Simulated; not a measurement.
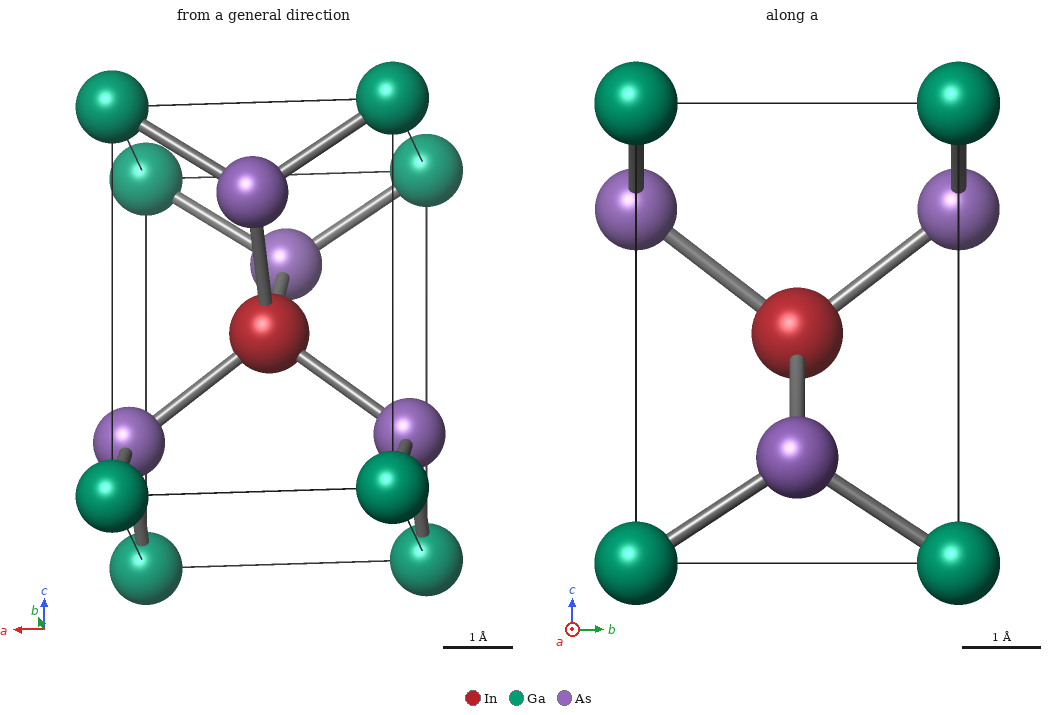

An orthographic ball-and-stick view of the structure, from a general direction and along the a axis. The edges of the conventional unit cell are marked.

Sticks join As–Ga up to 3.13 Å, As–In up to 3.30 Å (cut-off distances).

Question: Formula?

Answer: InGaAs2. The cell holds 1 In, 1 Ga, 2 As, counting shared atoms by their share.

Question: Which Bravais lattice does it have?

Answer: Primitive tetragonal.

Question: Space group?

Answer: P-4m2 (No. 115), with In on 1c, Ga on 1a and As on 2g.

Question: What extended units do the bonds make?

Answer: The bonds build a three-dimensional framework.

The cell started as a structure listed in the Materials Project. This is the structure after a relaxation with DFT r2SCAN, scalar-relativistic, plane waves, PAW.

Run time: the r2SCAN cell relaxation behind this (8 atoms in its input) took 5.3 min of wall time on 2 threads of Intel Xeon Platinum 8488C (Sapphire Rapids), with a peak memory of 1.5 GiB. The host was shared, and the program was a development build.
